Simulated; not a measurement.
System: GaAs.

Input file:

```
crystal:
  lattice:
    - [4.0329077385, 0.0, 0.0]
    - [-2.0164538693, 3.4926005527, 0.0]
    - [0.0, 0.0, 6.6534585368]
  atoms:
    - { symbol: Ga, position: [0.3333333333, 0.6666666667, 1.0000921887] }
    - { symbol: Ga, position: [0.6666666667, 0.3333333333, 0.5000921887] }
    - { symbol: As, position: [0.3333333333, 0.6666666667, 0.3739078113] }
    - { symbol: As, position: [0.6666666667, 0.3333333333, 0.8739078113] }
basis:
  ecutwfc: 500
kpoints:
  mp_grid: { grid: [12, 12, 4] }
hamiltonian:
  xc: r2scan
scf:
  occupations: { method: gaussian, width: 0.02 }
output:
  forces: true
  stress: true
  eigenvalues: true
  write_density: true
  write_potential: true
  elf: true
  volumetric_format: npy
relax:
  adjacent_minimum: "off"
  f_tol: 0.01
  max_steps: 30
  cell: { stress_tol: 0.1, fix: [volume] }
```

Run with:

```sh
dft run input.yaml --threads 1 --pin off --max-ram 2560MiB --backend cpu --events-out ev --progress --plain --runs-dir out
```

Below, planes, directions and counts refer to the conventional cell (a = 4.03 Å, b = 4.03 Å, c = 6.65 Å, α = 90.00°, β = 90.00°, γ = 120.00°).

The fields are those of the run's last geometry, not of the input's.

Space group P6₃mc; a structure from a database of computed crystals, not necessarily the ambient phase; changed on purpose from its base cell (volume × 1.03, shape and atoms relaxed).

These are results of an electronic-structure code, DFT r2SCAN, scalar-relativistic, plane waves, PAW, not measurements.

**What will maps of the valence pseudo-density and electron localisation function show?**

Ga–As (2.49 Å): ρ at the midpoint is about 0.47 e/Å³; the ELF peaks at about 0.80 between the atoms: a covalent bond.

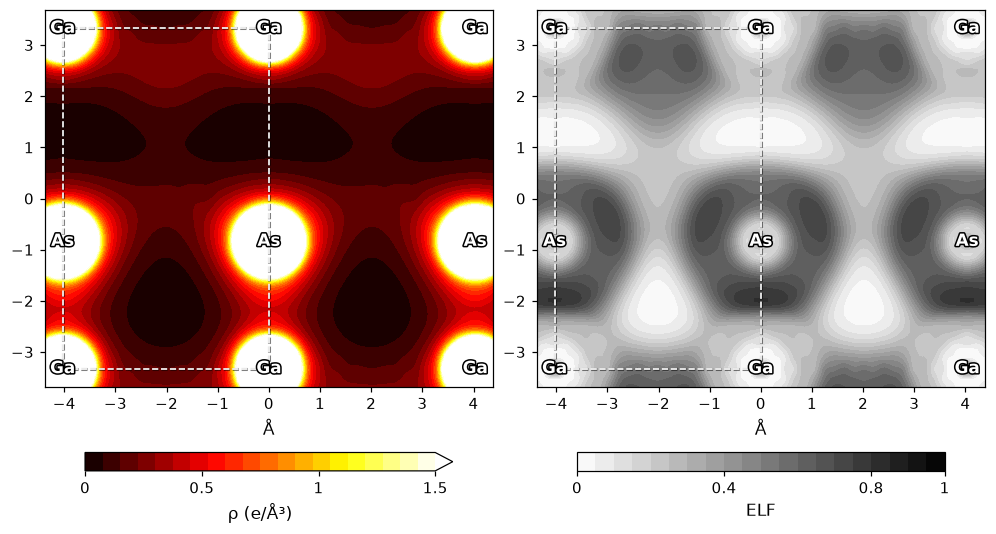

Computed valence pseudo-density and electron localisation function on the (010) plane of the conventional cell, in this order. 

Timing: a run of the r2SCAN fixed-volume relaxation behind this (4 atoms in its input) needed 72 s (wall time) on one thread of Intel Xeon Platinum 8259CL (Skylake/Cascade Lake), with a peak memory of 0.67 GiB. The host was shared, so the time is rough. The program was a development build.
